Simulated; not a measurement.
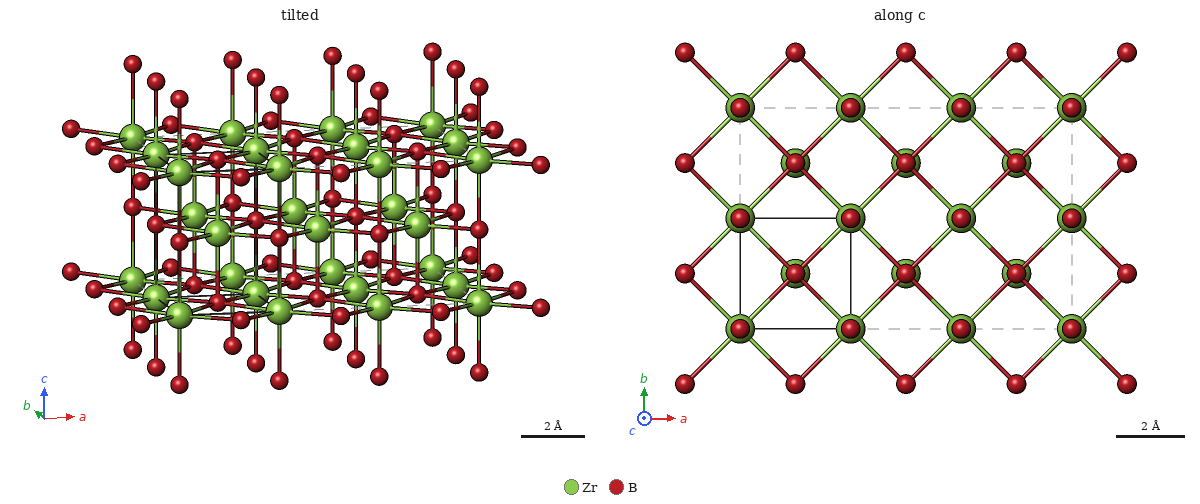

Ball-and-stick representation of a periodic structure, projected slightly off an axis and along the c axis. The solid box is one conventional unit cell, and 3×2×1 cells are shown. A few atoms beyond the faces are included. Cell: a = 3.288 Å, b = 3.288 Å, c = 4.650 Å, α = 90.00°, β = 90.00°, γ = 90.00°.

Give a description of the structure.

Formula: ZrB. It belongs to space group I4mm (No. 107) and has a body-centred tetragonal lattice. In the cell are 2 Zr, 2 B, which makes 2 formula units. Each Zr atom is coordinated by six B in an octahedral arrangement at about 2.3 to 2.4 Å. B sits among six Zr in an octahedral arrangement at about 2.3 to 2.4 Å. Some metal-metal contacts may not be counted. The bonds build a three-dimensional framework.

It goes back to a structure as deposited in the Crystallography Open Database. The cell was then strained or its atoms displaced on purpose. It was run through an electronic-structure code as a DFT input.

At this level of theory the run's own cell isn't at rest (compressed, at 30 GPa and forces up to 0.6 eV/Å), so its distances can differ from those at equilibrium, the more so the softer the solid.

The PBEsol single point behind this (2 atoms in its input) took 18 s of wall time on one thread of Arm Neoverse V2, with a peak memory of 0.42 GiB. The command was `dft run input.yaml --threads 1 --pin off --max-ram 2560MiB --backend cpu --events-out ev --progress --plain --runs-dir out`. The host was shared, and the program was a development build.
